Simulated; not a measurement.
PbIBr

```
CELL_PARAMETERS angstrom
8.61145 0.00000 0.00000
0.00000 4.41918 0.00000
0.00000 0.00000 12.84597
ATOMIC_POSITIONS crystal
Pb 0.11587 0.75000 0.86020
Pb 0.88413 0.25000 0.13980
Pb 0.38413 0.25000 0.36020
Pb 0.61587 0.75000 0.63980
I 0.95596 0.25000 0.71285
I 0.54404 0.75000 0.21285
I 0.04404 0.75000 0.28715
I 0.45596 0.25000 0.78715
Br 0.31950 0.75000 0.52761
Br 0.68050 0.25000 0.47239
Br 0.81950 0.75000 0.97239
Br 0.18050 0.25000 0.02761
```

Space group Pnma; a cell that goes back to a database of computed crystals (as listed there, or changed since), not necessarily the ambient phase; started from the database_62 prototype, which need not be the ambient phase.

These are results of an electronic-structure code, DFT PBE, scalar-relativistic, plane waves, PAW, not measurements.

Question: Predict the valence pseudo-density and electron localisation function between the atoms.

Answer: Pb–Br (2.93 Å): the density is about 0.26 e/Å³ at the midpoint; the ELF is about 0.30 at the midpoint and 0.20 at its lowest between the atoms.

Question: Metal or insulator at this level of theory?

Answer: It is gapped, with a Kohn–Sham gap of 2.6 eV at the computed k-points, an upper bound to the gap of this method.

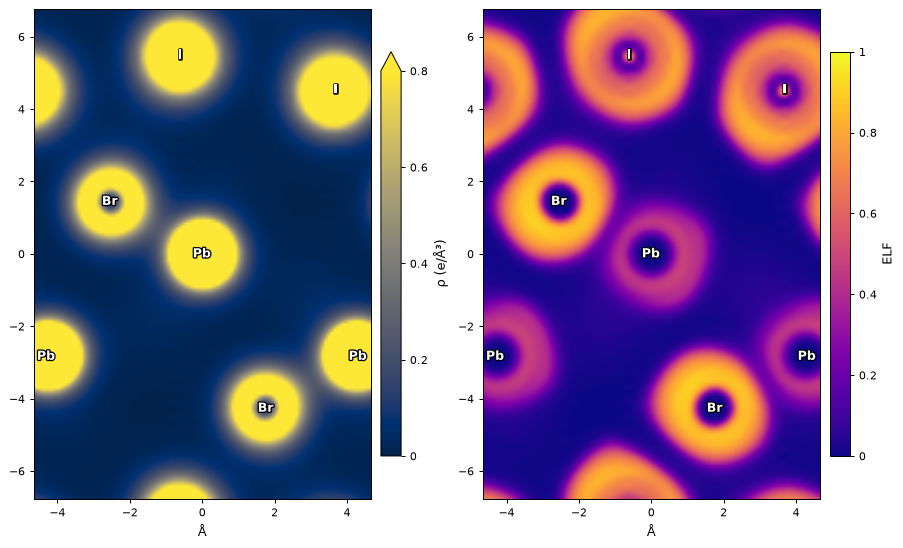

Computed valence pseudo-density and electron localisation function on the (010) plane of the conventional cell, in this order. 

In a PAW calculation such maps are meaningful between the atoms, not at the nuclei.

The PBE cell relaxation behind this (12 atoms in its input) took 36 min (wall time) on one thread of Arm Neoverse V2, with a peak memory of 1.2 GiB. Command: `dft run input.yaml --threads 1 --pin off --max-ram 2560MiB --backend cpu --events-out ev --progress --plain --runs-dir out`. The host was shared, so the time is rough. The program was a development build.
